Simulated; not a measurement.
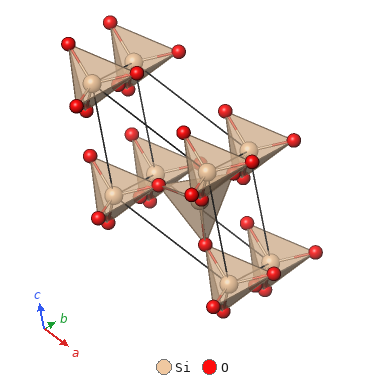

System: SiO₂, space group I-42d (No. 122). The picture shows the cell.

Input file:
```
crystal:
  lattice:
    - [-2.4772904627, 2.4772904627, 3.6556712422]
    - [2.4772904627, -2.4772904627, 3.6556712422]
    - [2.4772904627, 2.4772904627, -3.6556712422]
  atoms:
    - { symbol: Si, position: [0.75, 0.25, 0.5] }
    - { symbol: Si, position: [0.0, 0.0, 0.0] }
    - { symbol: O, position: [0.875, 0.02821387, 0.65321387] }
    - { symbol: O, position: [0.77821387, 0.125, 0.15321387] }
    - { symbol: O, position: [0.97178613, 0.625, 0.84678613] }
    - { symbol: O, position: [0.375, 0.22178613, 0.34678613] }
hamiltonian:
  xc: pbe
  pseudopotentials: { kind: paw }
kpoints:
  mp_grid: { grid: [6, 6, 6] }
scf:
  occupations: { method: fixed }
phonons:
  method: dfpt
  dielectric: true
  rigid_motions: translations
```

Run as:
```bash
dft run input.yaml --threads 2 --pin off --max-ram 5632MiB --backend cpu --events-out ev --progress --plain --runs-dir out
```

Computed with an electronic-structure code: Born effective charges by linear response at the zone centre, in units of the proton charge, Cartesian axes of the given cell; plane-wave DFT, no spin polarisation. Level: PBE.

```csv
setting,value
k mesh,6×6×6
occupations,fixed
potentials,built-in PAW
wave cutoff,420 eV
density cutoff,1680 eV
program settings,"xc grid level 2, xc grid task dfpt_response"
```

Predict the mean Born effective charge of each atom. The cases: Si 1; Si 2; O 1; O 2; O 3; O 4.

Si 1 and Si 2 share the largest size, 3.33 e, and the charges add up to 0.00 e. O 1, O 2, O 3 and O 4 are equally anisotropic; for O 1: its diagonal components run from −2.23 to −1.07 e. The Born charge xx, in e, is 3.301 for Si 1, 3.301 for Si 2, −1.066 for O 1, −2.235 for O 2, −2.235 for O 3 and −1.066 for O 4. The Born charge zz, in e, is 3.373 for Si 1, 3.373 for Si 2, −1.686 for O 1, −1.686 for O 2, −1.686 for O 3 and −1.686 for O 4.

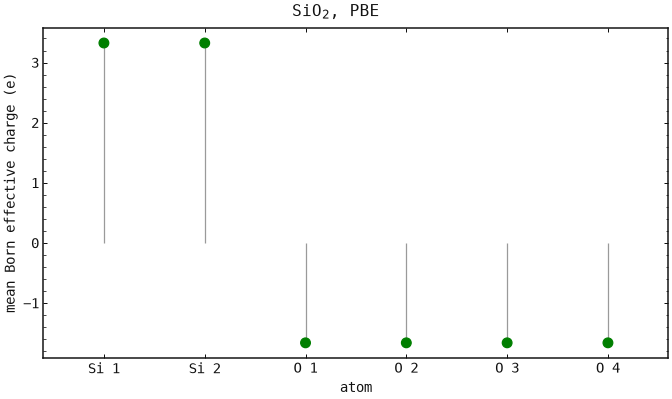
